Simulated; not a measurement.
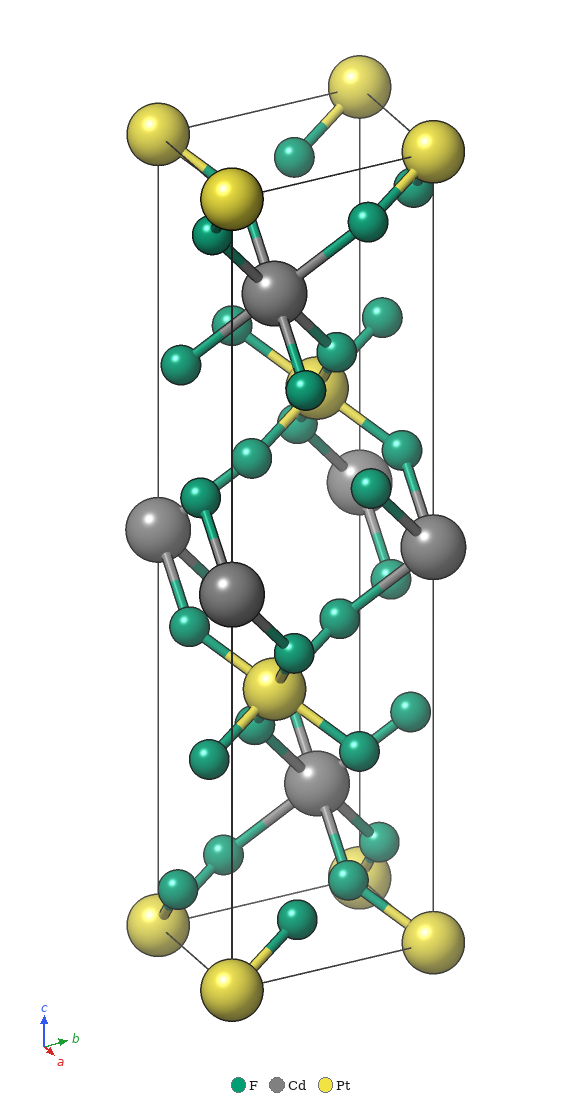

View slightly off an axis, drawn as a ball-and-stick model. The lines enclose the conventional unit cell; boundary atoms appear with their images. Cell: a = 5.13 Å, b = 5.13 Å, c = 14.66 Å, α = 90.00°, β = 90.00°, γ = 120.00°.

Origin: a structure as deposited in the Crystallography Open Database, scaled to 100.7 % of the listed volume; unrelaxed. The program was used for an electronic-structure calculation on it.

Describe the crystal.

Answer. The stoichiometry is CdPtF$_{6}$. Its lattice is rhombohedral (trigonal R), its space group R-3 (No. 148). Counting shared atoms by their share gives 3 Cd, 3 Pt, 18 F, or 24 atoms. About every F there is one Cd and one Pt in a bent arrangement (about 2.2 Å to Cd, 1.9 Å to Pt). Each Cd atom is coordinated by six F in a distorted octahedral arrangement at about 2.2 Å. The Pt atoms are each bonded to six F in an octahedral arrangement at about 1.9 Å. The bonds build a three-dimensional framework.

Theory: DFT, PAW plane waves, PBE. Numerical settings: a cutoff energy of 420 eV, k-points about 0.25 Å⁻¹ apart, Gaussian smearing of 0.14 eV, no spin polarisation.

Is it conducting or gapped at this level?

Answer. A semiconductor at this level, with a gap of 2.37 eV on the k-mesh.

What net charge does each kind of atom have (Bader)?

Answer. Cd +1.52 e; Pt +2.01 e; F -0.59 e.

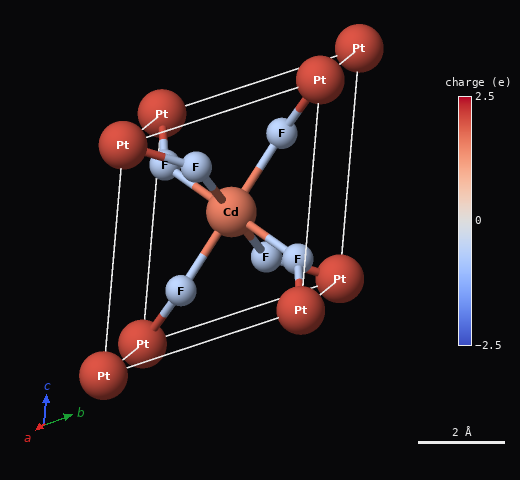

The atoms coloured by those charges. The run's cell of 8 atoms is drawn, so axes and origin can differ from the first picture.

Is the structure in equilibrium?

Answer. No. The largest force is 1.10 eV/Å, on F. The pressure is 10.1 GPa, so the cell would expand.

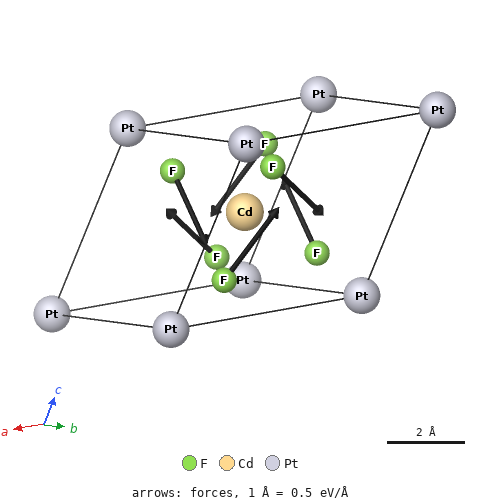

The forces as arrows. The run's cell of 8 atoms is drawn, so axes and origin can differ from the first picture.

Time and hardware: the run behind this (8 atoms in its input) took 85 s of wall time on one thread (processor not recorded). The program was a development build.
